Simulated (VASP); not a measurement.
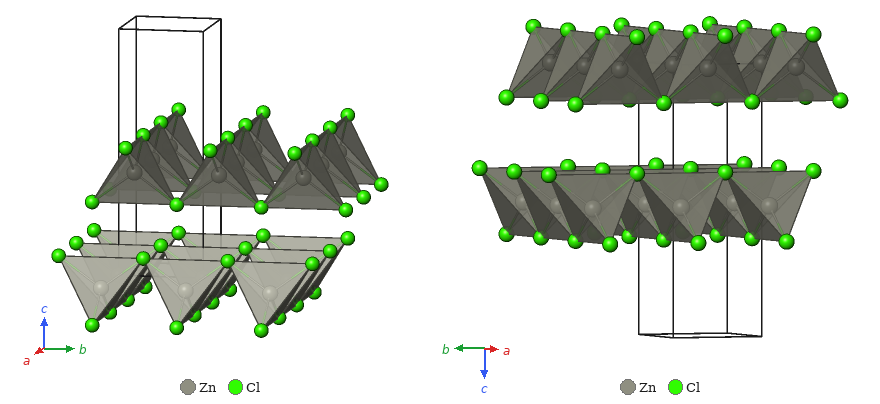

Polyhedra are drawn about Zn (bonds: Cl–Zn below 2.6 Å); other atoms are plain spheres. Two views of the same piece.

System ZnCl₂ (space group P4_2/nmc, No. 137); source of the atomic positions: an entry of the Crystallography Open Database, as set up for an electronic-structure calculation.

Sharing among the drawn polyhedra:

| site | polyhedron | corner-sharing neighbours | edge-sharing | face-sharing | bond (Å) |
| --- | --- | --- | --- | --- | --- |
| Zn | ZnCl4 tetrahedron | 4 | 0 | 0 | 2.28 |

They form layers of corner-sharing tetrahedra parallel to (001).

Time and hardware: the PBE single point behind this (6 atoms in its input) took 56 s on one MPI rank of Intel Xeon 6975P-C (Granite Rapids). The host was shared with other jobs, which can slow a run.
